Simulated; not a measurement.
# Single-point calculation of C10F (part 1 of 3)

System: C10F (slab, 11 atoms in the cell).
Method: DFT PBE, scalar-relativistic, plane waves, PAW, PAW set soft_1, spin-polarised.

The structure derives from a Materials Project entry.

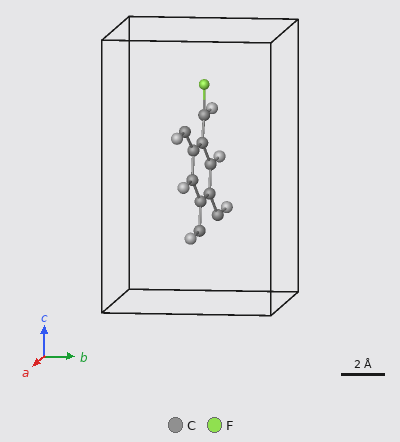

Fig. 1: The structure (ball-and-stick view of the cell of the calculation, with the vacuum cut short, seen slightly off an axis; neighbours outside the cell are drawn fainter). An atom can appear more than once, as a periodic image. Near neighbours in the periodic cell (some may lie outside the picture): C has 2 C at 1.24 to 1.42 Å; C has 3 C at 1.39 to 1.44 Å; C has 2 C at 1.24 to 1.39 Å and 1 F at 1.49 Å; F has 1 C at 1.49 Å.

The input
```yaml
crystal:
  lattice:
    - [4.2718357703, 0.0, 0.0]
    - [-2.1359178851, 8.6110540208, 0.0]
    - [0.0, 0.0, 21.7788018017]
  atoms:
    - { symbol: C, position: [0.1564123854, 0.9794914374, 0.1836648332] }
    - { symbol: C, position: [0.823079052, 0.9794914374, 0.1836648332] }
    - { symbol: C, position: [0.6461581041, 0.9589828748, 0.2397038187] }
    - { symbol: C, position: [0.3128247707, 0.9589828748, 0.2397038187] }
    - { symbol: C, position: [0.1338042997, 0.9383829232, 0.2956575719] }
    - { symbol: C, position: [0.8045779685, 0.9383827251, 0.2956575751] }
    - { symbol: C, position: [0.6222261961, 0.9176688953, 0.3518722096] }
    - { symbol: C, position: [0.2954420885, 0.9176689045, 0.3518721269] }
    - { symbol: C, position: [0.0947394968, 0.8987958534, 0.403088809] }
    - { symbol: C, position: [0.8040524346, 0.8987951336, 0.4030892921] }
    - { symbol: F, position: [0.0947394968, 0.8987958534, 0.4715039594], spin: 1.0 }
basis:
  ecutwfc: 420
kpoints:
  mp_grid: { grid: [7, 3, 1] }
hamiltonian:
  xc: pbe
  pseudopotentials: { kind: paw, paw: { folder: soft_1 } }
scf:
  occupations: { method: gaussian, width: 0.1 }
output:
  forces: true
  eigenvalues: true
  populations: true
magnetization:
  spin_polarized: true
efield:
  axis: 3
  dipole_correction: true
  ramp_width: 0.04
```

Run on 1 thread of Arm Neoverse V2, 24 GiB of memory available, shared host.

Launch command:
```bash
dft run input.yaml --threads 1 --pin off --max-ram 3072MiB --backend cpu --events-out ev --progress --plain --runs-dir out
```

Log
```
Engine: dft, aarch64-unknown-linux-gnu
Pseudopotentials: kind: paw
Pseudopotential: C, paw, valence charge 4, recommended cutoff 420 eV (normal), [file]
Pseudopotential: F, paw, valence charge 7, recommended cutoff 420 eV (normal), [file]
Functional definition: PBE
  parameter kappa = 0.804
  parameter beta = 0.06672455060314922
  exchange = pbe_x(kappa = kappa, mu = beta*pi^2/3)
  correlation = pbe_c(beta = beta)
Crystal: 11 atoms, lattice volume = 801.133 Å³
Basis set: ecut = 420 eV, 15631 PW (Γ), exchange–correlation on 60×120×300 points (8 copies of the dense FFT grid, shifted against one another)
Bands: 35, of which v1, the nominal top of the filled ones, is band 24 counted from 1 (23 counted from 0)
Symmetry: 1 space group operations
k-points: 11 of 21 (time reversal used)
Non-local potential: C, projectors of the file, l = 0: 2, l = 1: 2, l = 2: 1
Non-local potential: F, projectors of the file, l = 0: 2, l = 1: 2, l = 2: 1
PAW form: soft (Blöchl's): semilocal exchange-correlation on the pseudo side does not see the compensation charge
PAW one-centre angular grid: C, 110 points (default); XC on 64 Gauss nodes
PAW one-centre angular grid: F, 110 points (default); XC on 64 Gauss nodes
Initial density: superposition of atomic densities (neutral atoms: chi_scale 0, normalization atom)
Starting moments: Σ|m| = 1 μB on 1 of 11 sites
Initial wavefunctions: pseudopotential atomic-orbital guess
Functional: x = pbe(κ = 0.804, μ = 0.2195149727645171), c = pbe(β = 0.06672455060314922)
```
